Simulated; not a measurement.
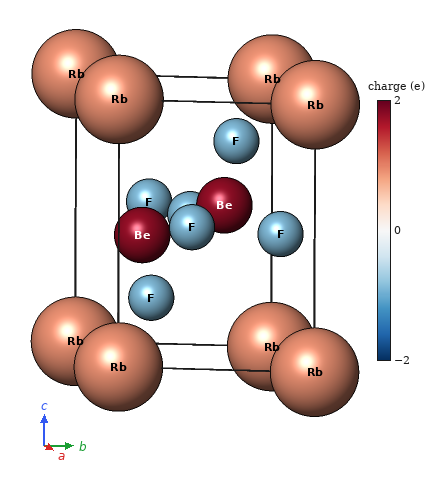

Drawn in the spheres-only manner and seen slightly off an axis. The simulation cell is drawn as a box. The atoms of this RbBe$_{2}$F$_{5}$ cell are coloured by their Bader charge.

The numbers come from an electronic-structure code, DFT, PAW plane waves, PBE, using E_cut = 420 eV, k-point mesh 5×5×3, Fermi-Dirac smearing of 0.063 eV, no spin polarisation. The pressure of the cell is 15 GPa.

Q: Describe the charge distribution among the elements.

A: Most positive: Be; most negative: F. Charges: about Rb +0.9 e; Be +1.8 e; F -0.9 e. The transfer is large, as in an ionic solid.

This is a structure as deposited in the Crystallography Open Database, scaled to 99.0 % of the listed volume, not relaxed. It went into a calculation with the program.

At this level of theory the cell isn't at rest (compressed, at 15 GPa and force components up to 2.0 eV/Å), so its distances can differ from those at equilibrium, the more so the softer the solid.

The run behind this (8 atoms in its input) took 74 s on one thread (processor not recorded). The program was a development build.
